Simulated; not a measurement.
The structure in question:

```
CELL_PARAMETERS angstrom
4.11204 0.00000 0.00000
0.00000 4.11204 0.00000
0.00000 0.00000 4.11204
ATOMIC_POSITIONS crystal
Ti 0.00000 0.00000 0.00000
Ti 0.00000 0.50000 0.50000
Ti 0.50000 0.00000 0.50000
Ti 0.50000 0.50000 0.00000
```

Characterise the structure given above.

The element is titanium. It belongs to space group Fm-3m (No. 225) and has a face-centred cubic lattice. Type of structure: face-centred cubic (Cu type). The cell holds four atoms. Ti is coordinated by twelve Ti in a cuboctahedral arrangement at 2.91 Å. The bonds build a three-dimensional framework.

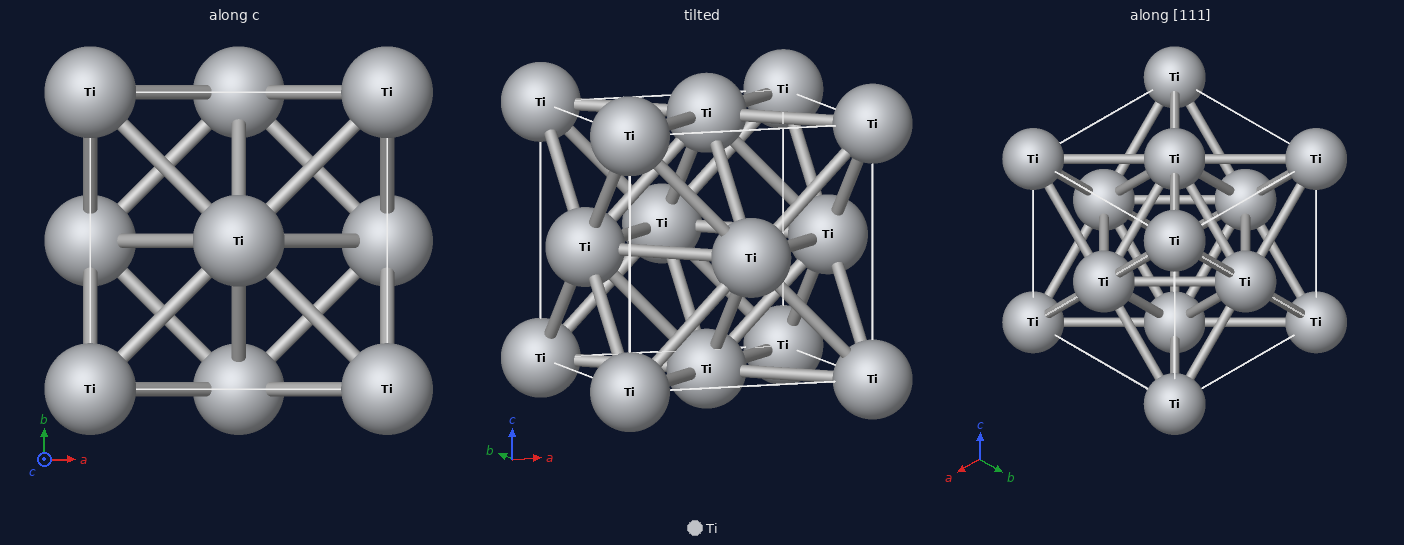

Shown here is a ball-and-stick view of the crystal, taken along the c axis, slightly off an axis and along [111]. The conventional unit cell is outlined; an atom on or near a face, edge or corner is repeated at each equivalent position. Colours: titanium light grey.

The structure was taken from a structure as deposited in the Crystallography Open Database. Earlier steps of the study may have refined or changed the cell and positions. It was run through an electronic-structure code as a DFT input.

Run time: a run of the PBE single point behind this (2 atoms in its input) took 7.1 s on one thread of AMD EPYC 7R43 (Zen 3), with a peak memory of 0.5 GiB. The command was `dft run input.yaml --threads 1 --pin off --max-ram 2560MiB --backend cpu --events-out ev --progress --plain --runs-dir out`. The host was shared with other jobs. The program was a development build.
